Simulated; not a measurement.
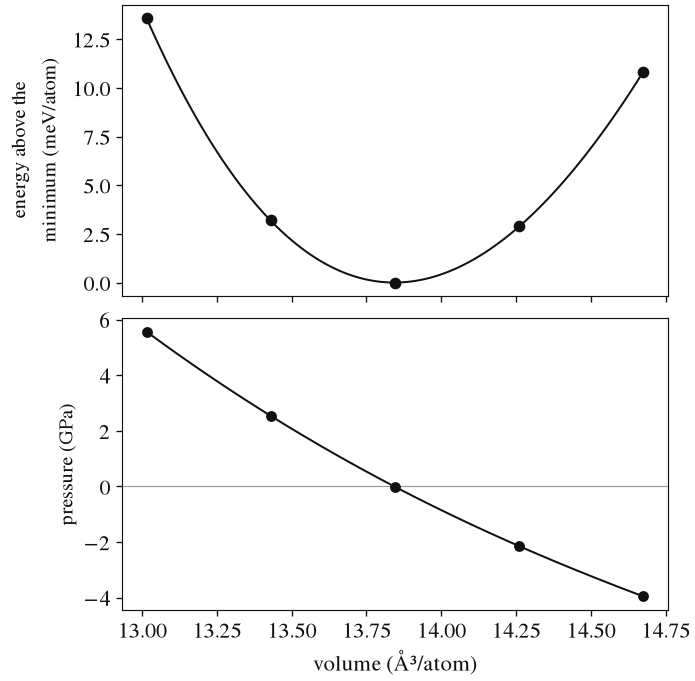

Plotted: energy above the minimum and pressure against volume for KVF₃, space group Pm-3m (No. 221).

Cell as given: a = 4.106 Å, b = 4.106 Å, c = 4.106 Å, α = 90.00°, β = 90.00°, γ = 90.00°; 5 atoms.

Computed with an electronic-structure code: third-order Birch-Murnaghan fit to density functional energies at scaled volumes of the given relaxed cell, shape and atoms relaxed at each volume (as far as symmetry leaves them free); energies count from the fitted minimum; plane waves with PAW datasets, Γ-centred k mesh. Level: PBEsol, collinear spin. The state reached is ferromagnetic.

```csv
setting,value
wave cutoff,420 eV
k mesh,10×10×10
occupations,Gaussian
smearing width,0.02 eV
```

Give the values behind the plot as a table.

| volume (Å³/atom) | energy above the minimum (meV/atom) | pressure (GPa) |
| --- | --- | --- |
| 13.015 | 13.6 | 5.57 |
| 13.430 | 3.2 | 2.54 |
| 13.845 | 0.0 | −0.01 |
| 14.261 | 2.9 | −2.15 |
| 14.676 | 10.8 | −3.96 |

Keep in mind: a crossing between the sampled k points may be missed; another magnetic order may lie lower.

Wall times with 5 atoms in the input, where recorded: PBEsol single point (4 runs), 17 to 22 s each; PBEsol cell relaxation, 79 s. They ran on one thread of Arm Neoverse V2. The times give a sense of scale, and aren't a controlled comparison. The hosts were shared with other jobs. The program was a development build.
